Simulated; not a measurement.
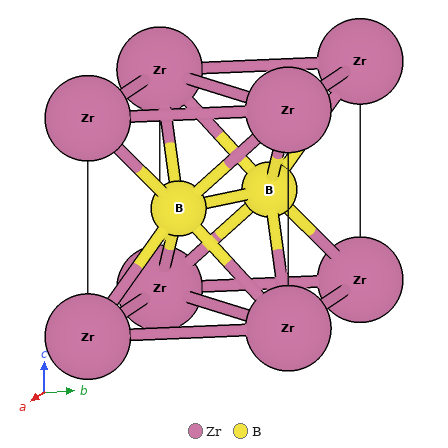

System: ZrB₂, space group P6/mmm (No. 191). The picture shows the conventional cell.

The given structure:
```yaml
crystal:
  lattice:
    - [3.15494, 0.00000, 0.00000]
    - [-1.57747, 2.73226, 0.00000]
    - [0.00000, 0.00000, 3.50677]
  atoms:
    - { symbol: Zr, position: [0.00000, 0.00000, 0.00000] }
    - { symbol: B, position: [0.33333, 0.66667, 0.50000] }
    - { symbol: B, position: [0.66667, 0.33333, 0.50000] }
```

Method: third-order Birch-Murnaghan fit to density functional energies at scaled volumes of the given relaxed cell, shape and atoms relaxed at each volume (as far as symmetry leaves them free); energies count from the fitted minimum; plane waves with PAW datasets, Γ-centred k mesh. Level: PBEsol, no spin polarisation.

wave cutoff 420 eV; k mesh 18×18×12; occupations Gaussian; smearing width 0.1 eV.

Predict the energy above the minimum and pressure against volume. The volume takes the values 8.867, 9.169, 9.472, 9.774, 10.076, 10.379, 10.681, 11.084 Å³/atom.

A third-order Birch–Murnaghan fit gives V0 = 10.08 Å³/atom, B0 = 250 GPa and B′ = 3.9. The energy above the minimum is 139.1 meV/atom at volume 8.867 Å³/atom and 67.2 meV/atom at 11.084 Å³/atom; the lowest computed point is at volume 10.076 Å³/atom (0.0 meV/atom), and no other minimum shows. The pressure falls from 40.96 GPa at volume 8.867 Å³/atom to −19.74 GPa at 11.084 Å³/atom, and changes sign near 10.08 Å³/atom. The solid is metallic at every point.

```json
{"volume (Å³/atom)": "8.867", "energy above the minimum (meV/atom)": "139.1", "pressure (GPa)": "40.96"}
{"volume (Å³/atom)": "9.169", "energy above the minimum (meV/atom)": "74.1", "pressure (GPa)": "28.30"}
{"volume (Å³/atom)": "9.472", "energy above the minimum (meV/atom)": "31.2", "pressure (GPa)": "17.42"}
{"volume (Å³/atom)": "9.774", "energy above the minimum (meV/atom)": "7.4", "pressure (GPa)": "8.05"}
{"volume (Å³/atom)": "10.076", "energy above the minimum (meV/atom)": "0.0", "pressure (GPa)": "-0.02"}
{"volume (Å³/atom)": "10.379", "energy above the minimum (meV/atom)": "6.8", "pressure (GPa)": "-6.99"}
{"volume (Å³/atom)": "10.681", "energy above the minimum (meV/atom)": "25.8", "pressure (GPa)": "-12.99"}
{"volume (Å³/atom)": "11.084", "energy above the minimum (meV/atom)": "67.2", "pressure (GPa)": "-19.74"}
```

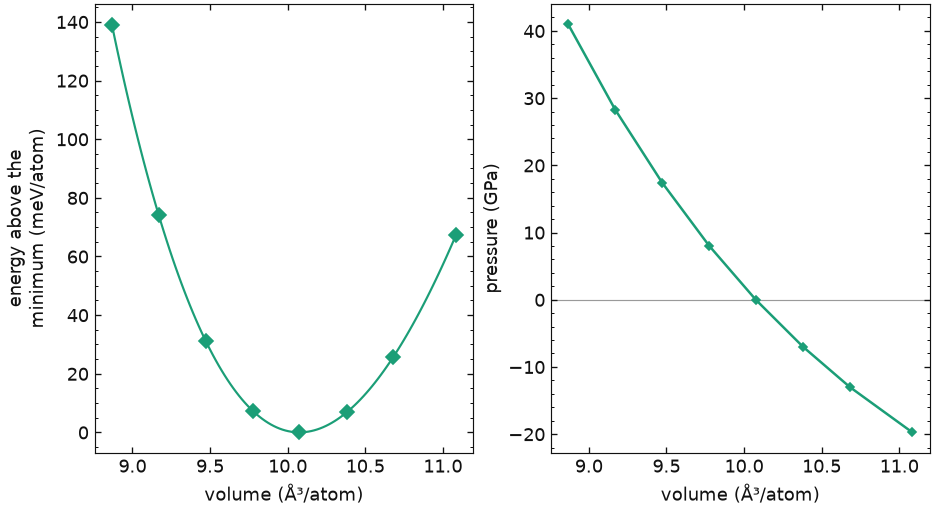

Wall time of the runs with 3 atoms in the input, where recorded: PBEsol fixed-volume relaxation (7 runs), 16 to 28 s each on one thread of Arm Neoverse V2; PBEsol cell relaxation, 41 s on one thread of AMD EPYC 7R43 (Zen 3). Launch command of the longest: `dft run input.yaml --threads 1 --pin off --max-ram 4096MiB --backend cpu --events-out ev --progress --plain --runs-dir out`. The times give a sense of scale, and aren't a controlled comparison. The hosts were shared, and the program was a development build.
